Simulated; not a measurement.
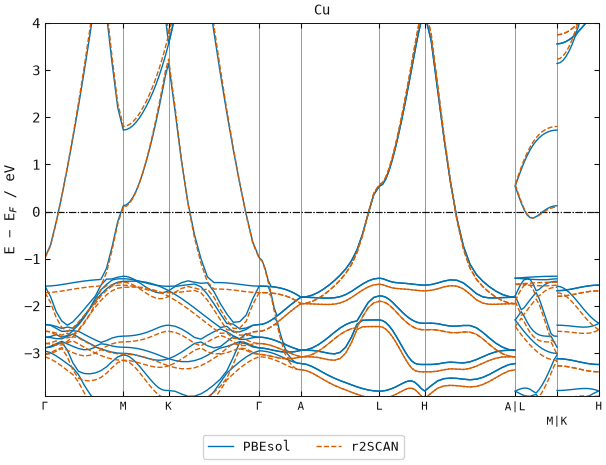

Band structures of hcp Cu, space group P6_3/mmc, 2 atoms in the cell (a = 2.534 Å, c = 4.113 Å (hexagonal axes)), by two methods on the same cell. Each is counted from its own Fermi level.

Question: What changes from one method to the other?

Answer: Both give a metal. Levels within 1 eV of the Fermi level in either run differ by 0.03 eV on average and by 0.09 eV at most (between K and Γ). Filled levels 1 to 5 eV under it lie 0.14 eV higher on average in PBEsol than in r2SCAN.

Settings. PBEsol: built-in PAW, no spin polarisation, no spin-orbit coupling, 7×7×4 k mesh, 420 eV cutoff, Fermi-Dirac smearing of 0.05 eV. r2SCAN: built-in PAW, no spin polarisation, no spin-orbit coupling, 7×7×4 k mesh, 500 eV cutoff, Fermi-Dirac smearing of 0.05 eV.

Bands are joined in order of energy. The k mesh is coarse, so the values aren't converged. The PAW data sets were made with another functional. This isn't the form of Cu at room conditions, which is fcc.

Wall times with 2 atoms in the input: PBEsol band structure, 0.53 s; r2SCAN band structure, 0.86 s. They ran on 2 threads of AMD EPYC 9R45 (Zen 5). The times give a sense of scale, and aren't a controlled comparison. The hosts were shared, and the program was a development build.
